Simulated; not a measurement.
System: PtS, space group P4_2/mmc (No. 131), 4 atoms in the cell.

```cif
data_structure
_symmetry_space_group_name_H-M 'P 1'
_symmetry_Int_Tables_number 1
_cell_length_a 3.4945
_cell_length_b 3.4945
_cell_length_c 6.1163
_cell_angle_alpha 90.000
_cell_angle_beta 90.000
_cell_angle_gamma 90.000
_cell_volume 74.69
loop_
_atom_site_label
_atom_site_type_symbol
_atom_site_fract_x
_atom_site_fract_y
_atom_site_fract_z
_atom_site_occupancy
Pt1 Pt 0.00000 0.50000 0.00000 1
Pt2 Pt 0.50000 0.00000 0.50000 1
S1 S 0.00000 0.00000 0.25000 1
S2 S 0.00000 0.00000 0.75000 1
```

Method: revPBE, built-in PAW, no spin polarisation, no spin-orbit coupling, 8×8×5 k mesh, 420 eV cutoff.

What does the calculation give for the electronic structure? The path is Γ–X–M–Γ–Z–R–A–Z|X–R|M–A.

The bands leave a gap. The gap along this path is 0.49 eV and direct: both edges lie at M. Two bands meet at the valence-band top at M: it is doubly degenerate (spin aside). The top valence band spans 1.6 eV and the lowest conduction band 3.0 eV. The direct gaps are 2.66 eV at R, 1.85 eV at Z and 4.89 eV at Γ.

Spin-orbit coupling is left out, which matters for Pt. The PAW data sets were made with another functional. LDA, GGA and most meta-GGA functionals understate gaps. The cell is at 5 GPa in this functional. The cell comes from a database of computed structures, and whether it is the stable form of this composition wasn't checked.

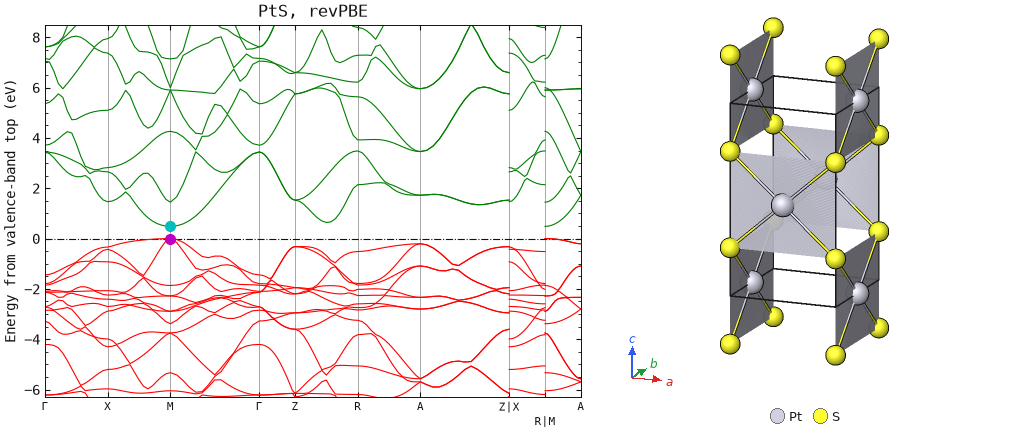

Band structure, beside the structure. Energies are counted from the top of the valence band.

A run of the revPBE band structure behind this (4 atoms in its input) took 13 s of wall time on one thread of Intel Xeon at 2.3 GHz, with a peak memory of 0.48 GiB. The command was `dft run input.yaml --threads 1 --pin off --max-ram 3584MiB --backend cpu --events-out ev --progress --plain --runs-dir out`. The host was shared with other jobs. The program was a development build.
